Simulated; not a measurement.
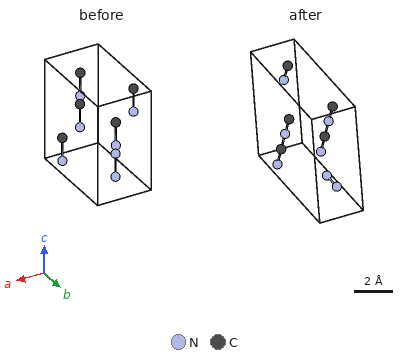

The structure of crystalline C3N5 (set up in Pm) before (left) and after (right) a relaxation, at one scale.

The picture is a ball-and-stick view of the cell of the calculation, seen from a free direction.

Case: 3 of 8 N sites taken by C, cell and atoms relaxed.

These are results of DFT PBE+D3(BJ), scalar-relativistic, plane waves, PAW, not measurements.

Input
```yaml
crystal:
  lattice:
    - [-1.6633066636, -2.8809316499, 0.0]
    - [-4.9899199907, 2.8809316499, 0.0]
    - [0.0, 0.0, -6.200518595]
  atoms:
    - { symbol: "N", position: [0.0, 0.6666666667, 0.6333935746] }
    - { symbol: "N", position: [0.5, 0.1666666667, 0.6333935746] }
    - { symbol: C, position: [0.0, 0.6666666667, 0.8666064254] }
    - { symbol: C, position: [0.5, 0.1666666667, 0.8666064254] }
    - { symbol: "N", position: [0.0, 0.3333333333, 0.1333935746] }
    - { symbol: "N", position: [0.5, 0.8333333333, 0.1333935746] }
    - { symbol: C, position: [0.0, 0.3333333333, 0.3666064254] }
    - { symbol: "N", position: [0.5, 0.8333333333, 0.3666064254] }
basis:
  ecutwfc: 420
kpoints:
  mp_grid: { grid: [8, 4, 4] }
hamiltonian:
  xc: pbe
  dispersion: d3bj
scf:
  occupations: { method: gaussian, width: 0.02 }
output:
  forces: true
  stress: true
  eigenvalues: true
relax:
  adjacent_minimum: "off"
  f_tol: 0.015
  max_steps: 60
  cell: { stress_tol: 0.15 }
```

Launched with:
```bash
dft run input.yaml --threads 1 --pin off --max-ram 2560MiB --backend cpu --events-out ev --progress --plain --runs-dir out
```

Q: Summarise the run.

A: The relaxation stopped without meeting its thresholds, so the last structure isn't shown to be converged. After 45 accepted moves (59 points after the start) the energy has fallen by 1812 meV per atom. Largest force component: 14 eV/Å at the start, 0.08 eV/Å at the end. The pressure goes from −30.97 to −0.19 GPa. The line search rejected the trial steps at points 2, 8, 20, 23, 28, 30, 35, 36 and more of the run, counted from 0. At 1 point the geometry stayed and the basis and grid were re-selected for the new cell (energy shift of 9.6 meV per atom at most each time). The atom that moves furthest relative to the cell is N1 (1.08 Å along [0 −2 −1]). By element the largest moves are N 1.08 Å, C 0.80 Å. The drawn cell changes as follows: a 3.327 → 2.707 Å (−18.6 %), b 5.762 → 6.704 Å (+16.4 %), c 6.201 → 6.110 Å (−1.5 %), α 90.0° → 105.4°; the volume changes by −10.1 %. Among the contacts that change: N1–C7 2.535 → 1.262 Å, C4–N5 2.535 → 1.662 Å, N6–N8 1.446 → 1.097 Å, N2–C4 1.446 → 1.190 Å. New near contacts form: C4–N5 (2.53 → 1.66 Å), N1–C7 (2.53 → 1.26 Å). The space group stays Pm (No. 6).

Cost: the PBE+D3(BJ) cell relaxation behind this (8 atoms in its input) lasted 9.3 min of wall time on one thread of Intel Xeon 6975P-C (Granite Rapids), with a peak memory of 0.46 GiB. The host was shared with other jobs. The program was a development build.
